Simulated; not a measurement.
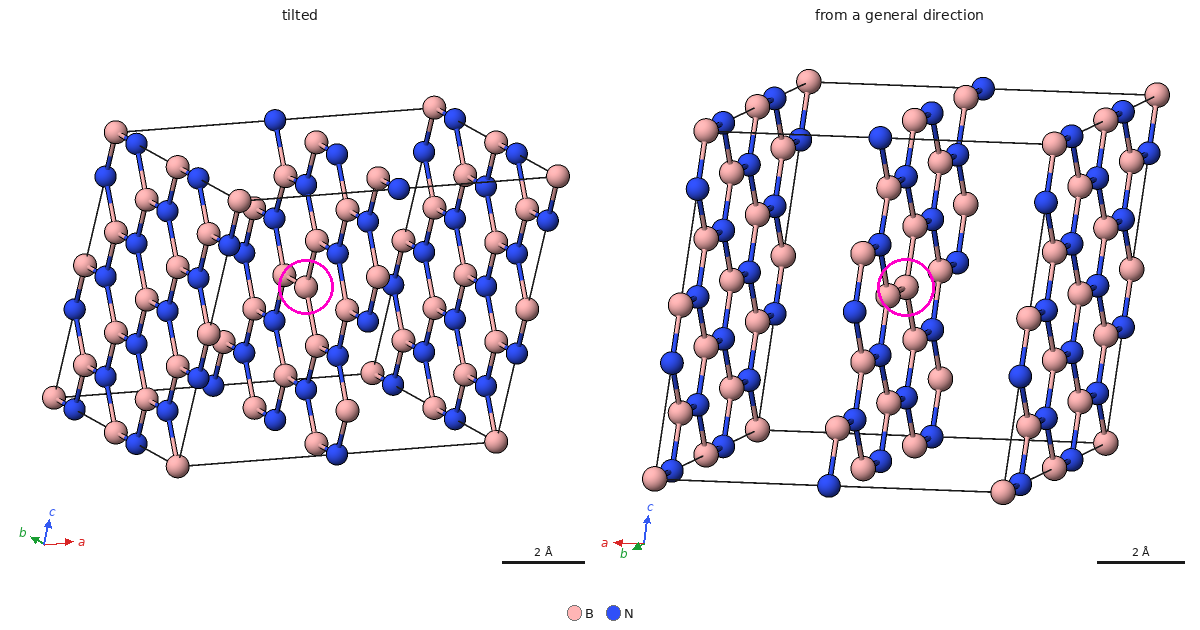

Drawn in the ball-and-stick manner and seen slightly off an axis and from a general direction. The parallelepiped is the supercell. The host is BN, in a cell of 48 sites, and the cell carries a charge of -2. A ring marks the defect's site.

### What defect is present?

Boron on a nitrogen site (an antisite). It is bonded to three B in a trigonal planar arrangement at about 1.5 Å.

The atoms were relaxed in the host's cell with DFT PBE, scalar-relativistic, plane waves, PAW.

The PBE relaxation behind this (48 atoms in its input) needed 5.7 s of wall time on 4 threads of Intel Xeon 6975P-C (Granite Rapids), with a peak memory of 0.67 GiB. The machine was shared with other jobs. The program was a development build.
